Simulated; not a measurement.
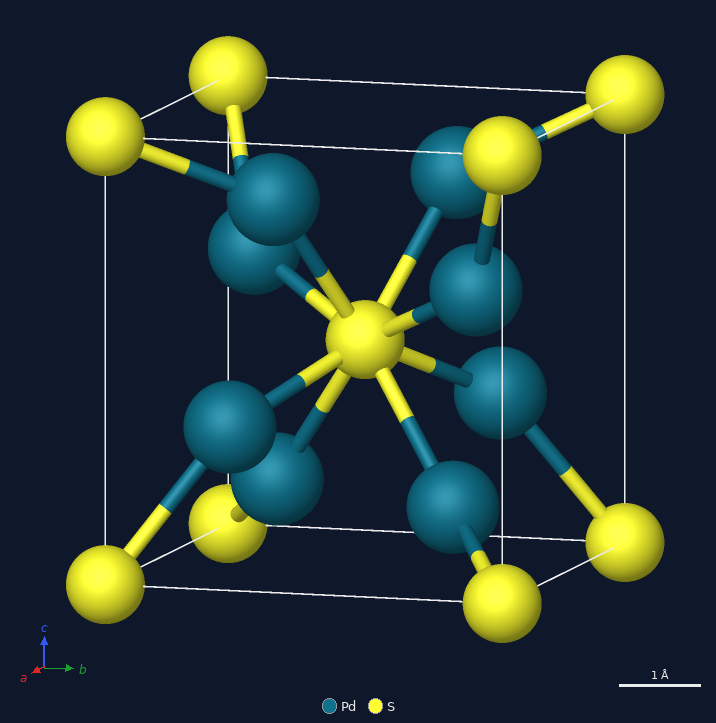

The figure gives a ball-and-stick picture of the atoms, viewed slightly off an axis. One conventional unit cell is framed, with atoms on its boundary repeated. Cell: a = 5.18 Å, b = 5.18 Å, c = 5.66 Å, α = 90.00°, β = 90.00°, γ = 90.00°.

The cell started as a structure listed in the Materials Project. Earlier steps of the study may have refined or changed the cell and positions. A calculation with the program used it as input.

**Explain the picture.**

This is Pd4S. It is primitive tetragonal, space group P-42_1c (No. 114). The cell comprises 2 formula units: 8 Pd, 2 S. The neighbours of Pd are two S in a bent arrangement at about 2.4 to 2.5 Å. S is coordinated by eight Pd at about 2.4 to 2.5 Å. Some metal-metal contacts may not be counted. The bonds build a three-dimensional framework.

Computational set-up: DFT PBE, scalar-relativistic, plane waves, PAW, plane waves up to 420 eV, an 8×8×8 mesh of k-points, Gaussian smearing of 0.1 eV, no spin polarisation.

**What is the electronic character?**

No gap: in this calculation bands cross the Fermi level.

**State the Bader charges by element.**

Pd +0.08 e; S -0.30 e.

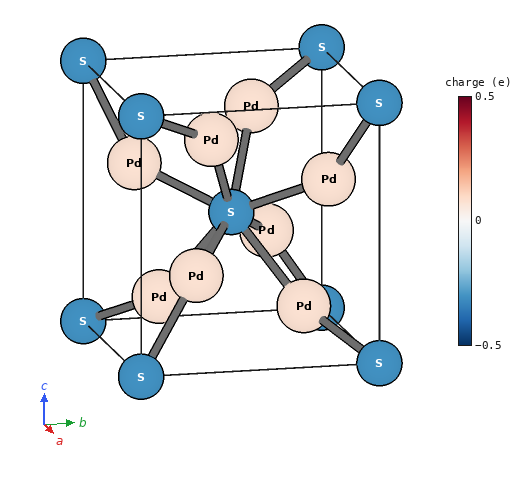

The atoms coloured by those charges. The run's cell of 10 atoms is drawn.

**Is the structure in equilibrium?**

Yes. All forces vanish to within 0.01 eV/Å. The pressure is 0.0 GPa, close to zero.

The PBE single point behind this (10 atoms in its input) took 7.8 min of wall time on one thread of Intel Xeon at 2.7 GHz, with a peak memory of 1.4 GiB. Launch command: `dft run input.yaml --threads 1 --pin off --max-ram 2560MiB --backend cpu --events-out ev --progress --plain --runs-dir out`. The host was shared with other jobs. The program was a development build.
